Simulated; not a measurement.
System: HfO₂, space group Fm-3m (No. 225).

Structure:
```xyz
12
Lattice="-2.5575 -2.5575 0.0000 2.5575 -2.5575 0.0000 0.0000 0.0000 10.2300" Properties=species:S:1:pos:R:3 pbc="T T T"
Hf    0.0000    0.0000    9.5906
Hf    0.0000   -2.5575    1.9181
Hf    0.0000    0.0000    4.4756
Hf    0.0000   -2.5575    7.0331
O    -1.2788   -1.2788    0.6394
O     1.2788   -1.2788    3.1969
O    -1.2788   -1.2788    5.7544
O     1.2788   -1.2788    8.3119
O    -1.2788   -1.2788    3.1969
O     1.2788   -1.2788    5.7544
O    -1.2788   -1.2788    8.3119
O     1.2788   -1.2788    0.6394
```

Calculation: rigid slide of a crystal across a plane by tilting cell vector c, one fault a cell, unrelaxed, by plane-wave density functional theory with PAW datasets, free energies less that of the undisturbed cell; scalar-relativistic. Level: r2SCAN, no spin polarisation.

```
          setting                                       value
      wave cutoff                                      500 eV
           k mesh                                       6×6×3
      occupations                                    Gaussian
   smearing width                                     0.05 eV
          k shift                      (0, 0, 0) (mesh steps)
            start                                    as given
height of the cut               0 (fraction of cell vector c)
      slip vector  (1, 0) (multiples of cell vectors a and b)
```

The points at slip 0.6, 0.7, 0.8 and 0.9 follow from computed ones by symmetry.

Predict the fault energy, shear traction and gap on the k mesh against slip. The slip takes the values 0.0, 0.1, 0.2, 0.3, 0.4, 0.5, 0.6, 0.7, 0.8, 0.9.

The highest fault energy among the points, a lower bound to the barrier to rigid slip along this vector, is 22800 mJ/m² at slip 0.5; no local minimum, hence no metastable fault, shows among the points. The shear traction goes from 0 GPa at slip 0.0 to −25 GPa at 0.9, not monotonically, with a high of 248 GPa at 0.4 and a low of −248 GPa at 0.6. The gap on the k mesh stays open and runs from 4.212 eV at slip 0.0 to 4.224 eV at 0.9, with its largest value, 4.224 eV, at 0.1, with its least value, 2.105 eV, at 0.5. The spacing at cut is 1.28 Å.

| slip (fraction of the slip vector) | fault energy (mJ/m²) | shear traction (GPa) | gap on the k mesh (eV) |
| --- | --- | --- | --- |
| 0.0 | 0.0 | 0 | 4.212 |
| 0.1 | 363.7 | 25 | 4.224 |
| 0.2 | 2445.0 | 102 | 3.876 |
| 0.3 | 8362.5 | 227 | 3.125 |
| 0.4 | 17653.7 | 248 | 2.398 |
| 0.5 | 22799.2 | 0 | 2.105 |
| 0.6 | 17653.7 | −248 | 2.398 |
| 0.7 | 8362.5 | −227 | 3.125 |
| 0.8 | 2445.0 | −102 | 3.876 |
| 0.9 | 363.7 | −25 | 4.224 |

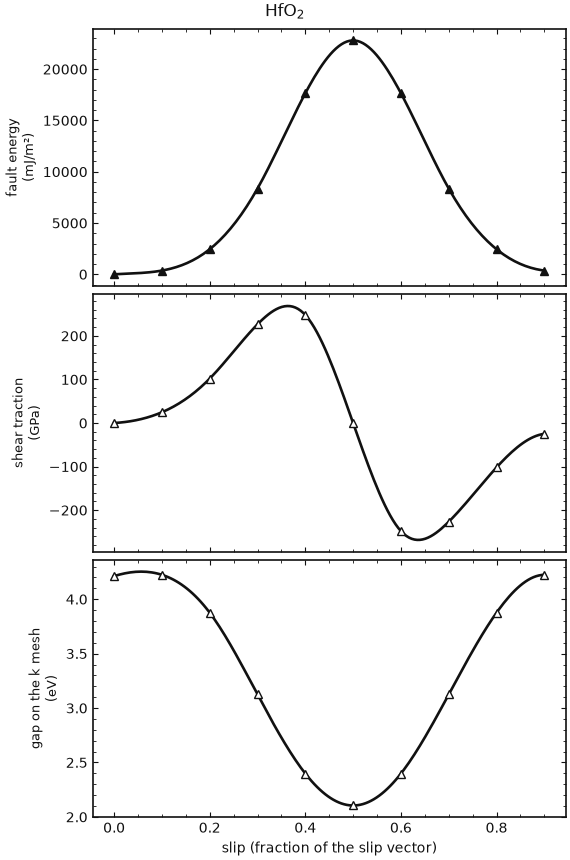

Keep in mind: atoms far too close at some points of the scan; odd k mesh can miss points on the zone edge; reference crystal is not relaxed.

Timing: 6 of the runs behind this (r2SCAN single point; inputs of 12 atoms) took 11 to 38 s of wall time each (median 32 s), on 2 threads of Intel Xeon 6975P-C (Granite Rapids) or Intel Xeon Platinum 8488C (Sapphire Rapids). Launch command: `dft run input.yaml --threads 2 --pin off --max-ram 5120MiB --backend cpu --events-out ev --progress --plain --runs-dir out`. The hosts were shared, so the times are rough. The program was a development build.
